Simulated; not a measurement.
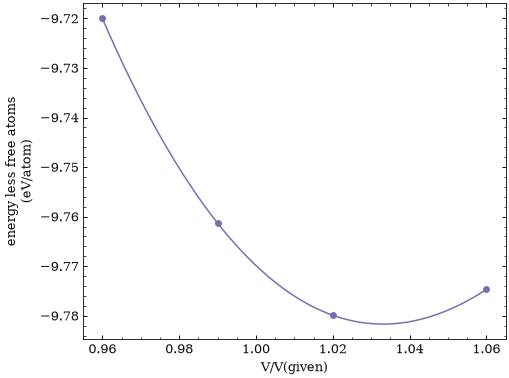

The plot gives the computed energy less free atoms against V/V(given).

Method: periodic Kohn-Sham DFT of a crystal at fixed atoms, scaled to the stated factor times the given cell; pressure positive in compression, energy less spherical unpolarised free atoms. Level: PBE.

### For which of these solids was it computed?
A. TiO₂, I4_1/amd (No. 141), 11.4 Å³/atom
B. Ga, C2/c (No. 15), 18.5 Å³/atom
C. TaN, P6/mmm (No. 191), 11.3 Å³/atom

C, TaN: energy less free atoms from −9.7799 eV/atom to −9.7200 eV/atom. The others give: TiO₂, energy less free atoms from −8.6226 eV/atom to −8.5864 eV/atom, V0 11.67 Å³/atom, B0 207 GPa; Ga, energy less free atoms from −2.8833 eV/atom to −2.8607 eV/atom.

For Ga, limits of the calculation: the atomic fractions, and in a volume scan the shape, are frozen while scaling, which makes layered, chain and framework solids too stiff.

For TaN, limits of the calculation: no spin-orbit coupling on heavy atoms; the atomic fractions, and in a volume scan the shape, are frozen while scaling, which makes layered, chain and framework solids too stiff.

For TiO₂, limits of the calculation: the atomic fractions, and in a volume scan the shape, are frozen while scaling, which makes layered, chain and framework solids too stiff.

Time and hardware: 13 timed runs behind this (inputs of 2 to 6 atoms) took 63 s to 3.2 min of wall time each (median 96 s), on 1 to 2 threads of various Arm Neoverse and Intel Xeon processors. Launch command of the longest: `dft run input.yaml --threads 2 --pin off --max-ram 6144MiB --backend cpu --events-out ev --progress --plain --runs-dir out`. The hosts were shared, so the times are rough. The program was a development build.
